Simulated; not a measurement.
Consider LaNi2.

```
La Ni
1.0
     7.35300    0.00000    0.00000
     0.00000    7.35300    0.00000
     0.00000    0.00000    7.35300
La Ni
8 16
Cartesian
  0.0000 0.0000 0.0000
  3.6765 3.6765 0.0000
  3.6765 0.0000 3.6765
  0.0000 3.6765 3.6765
  1.8382 1.8382 1.8382
  5.5147 5.5147 1.8382
  5.5147 1.8382 5.5147
  1.8382 5.5147 5.5147
  4.5956 0.9191 0.9191
  0.9191 4.5956 0.9191
  0.9191 0.9191 4.5956
  4.5956 4.5956 4.5956
  4.5956 2.7574 2.7574
  0.9191 6.4339 2.7574
  0.9191 2.7574 6.4339
  4.5956 6.4339 6.4339
  6.4339 2.7574 0.9191
  2.7574 6.4339 0.9191
  2.7574 2.7574 4.5956
  6.4339 6.4339 4.5956
  6.4339 0.9191 2.7574
  2.7574 4.5956 2.7574
  2.7574 0.9191 6.4339
  6.4339 4.5956 6.4339
```

Space group Fd-3m; computed pressure about −5 GPa in this cell; the program warned that a starting moment wasn't kept; with non-collinear spins.

These are results of DFT, PBEsol, PAW, plane waves, scalar-relativistic, not measurements.

What can the converged valence pseudo-density and electron localisation function tell about the bonding?

Answer. Ni–Ni (2.60 Å): ρ is about 0.28 e/Å³ halfway; the ELF is about 0.30 at the midpoint (no shared electron pair shows on this line).
La–Ni (3.05 Å): ρ at the midpoint is about 0.2 e/Å³; the ELF is about 0.15 at the midpoint; no localised pair shows between them.
La–La (3.18 Å): the density is about 0.17 e/Å³ at the midpoint; the ELF is about 0.05 at the midpoint (no shared electron pair shows on this line).

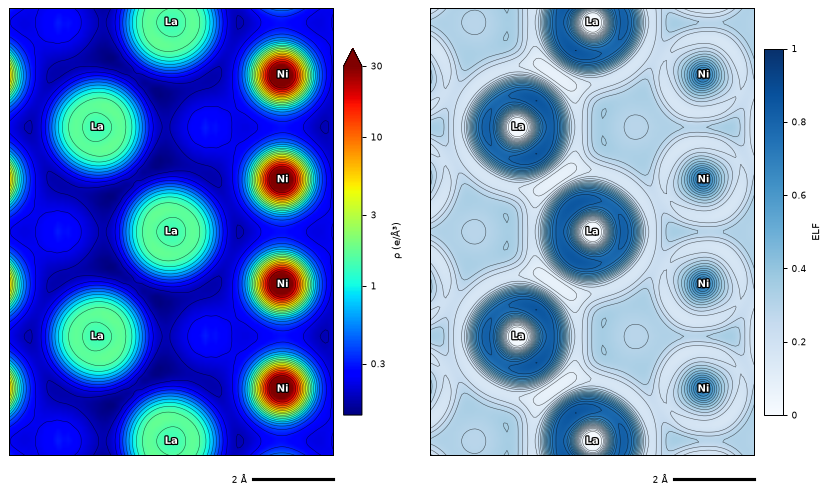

Computed valence pseudo-density and electron localisation function on the (101) plane of the conventional cell, in this order. 

The density is the valence pseudo-density of a PAW calculation; it isn't the true density close to the nuclei.

Time and hardware: the run behind this (6 atoms in its input) took 19 s on 4 threads of Arm Neoverse N1, with a peak memory of 0.77 GiB. Command: `dft run input.yaml --threads 4 --pin off --max-ram 9216MiB --backend cpu --events-out ev --progress --plain --runs-dir out`. The host was shared with other jobs. The program was a development build.
